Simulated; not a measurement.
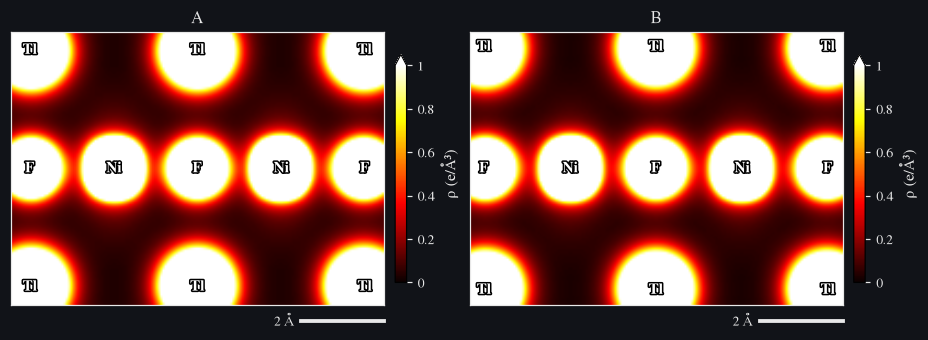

TlNiF$_{3}$. The valence pseudo-density of two cells that differ in size, on the (101̄) plane of each (indices in the axes of the calculation cell), at one length scale and on one colour scale: B has 14.2 Å³ an atom and A 13.1.

These are results of DFT PBE+U, scalar-relativistic, plane waves, PAW, not measurements.

Core electrons are frozen (PAW), and the valence fields are smoothed inside the atomic spheres.

The larger cell:

```
CELL_PARAMETERS angstrom
4.14114 0.00000 0.00000
0.00000 4.14114 0.00000
0.00000 0.00000 4.14114
ATOMIC_POSITIONS crystal
Tl 0.50000 0.50000 0.50000
Ni 0.00000 0.00000 0.00000
F 0.50000 0.00000 0.00000
F 0.00000 0.50000 0.00000
F 0.00000 0.00000 0.50000
```

The smaller cell: a = 4.032 Å, b = 4.032 Å, c = 4.032 Å, α = 90.00°, β = 90.00°, γ = 90.00°.

Question: What changes from the larger cell to the smaller?

Answer: From the larger cell to the smaller, Tl–F goes from 2.93 to 2.85 Å, and the density at its midpoint from 0.13 to 0.15 e/Å³; Ni–F goes from 2.07 to 2.02 Å, and the density at its midpoint from 0.38 to 0.43 e/Å³; the pressure goes from 2.0 to 10 GPa.

Timing: of two timed runs behind this (PBE+U single point; inputs of 5 atoms), the shorter took 20 s of wall time and the longer 21 s, on one thread of Arm Neoverse V1. Launch command: `dft run input.yaml --threads 1 --pin off --max-ram 2560MiB --backend cpu --events-out ev --progress --plain --runs-dir out`. The hosts were shared with other jobs. The program was a development build.
